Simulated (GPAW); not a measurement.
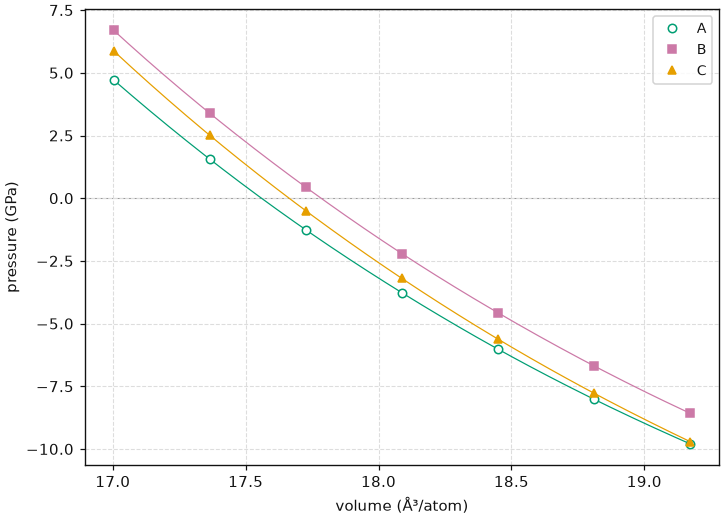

The picture above shows the pressure against volume, with one curve for each functional, for ZrS (space group Fm-3m). The labels are replaced by letters. In alphabetical order the cases are: MS2; PBE; RPBE + D3.

Method: PAW DFT in plane waves, on a grid or in atomic orbitals, no spin polarisation; energies at scaled volumes of the given cell, shape and fractions fixed, counted from the fit's minimum, third-order Birch-Murnaghan fit (GPAW 26.7.0). All runs: no spin polarisation.

- k mesh: 7×7×7
- occupations: Fermi–Dirac
- smearing width: 0.05 eV
- wave cutoff: 600 eV

**Which letter stands for which functional?**

A: RPBE + D3; B: PBE; C: MS2.

Caveats: the fit and the printed pressures may not fully agree, or the minimum may lie near the end of the range (MS2).

Run times: 3 timed runs behind this (inputs of 2 atoms) took 63 s to 4.9 min of wall time each, on one thread of Arm Neoverse V2. The hosts were shared with other jobs.
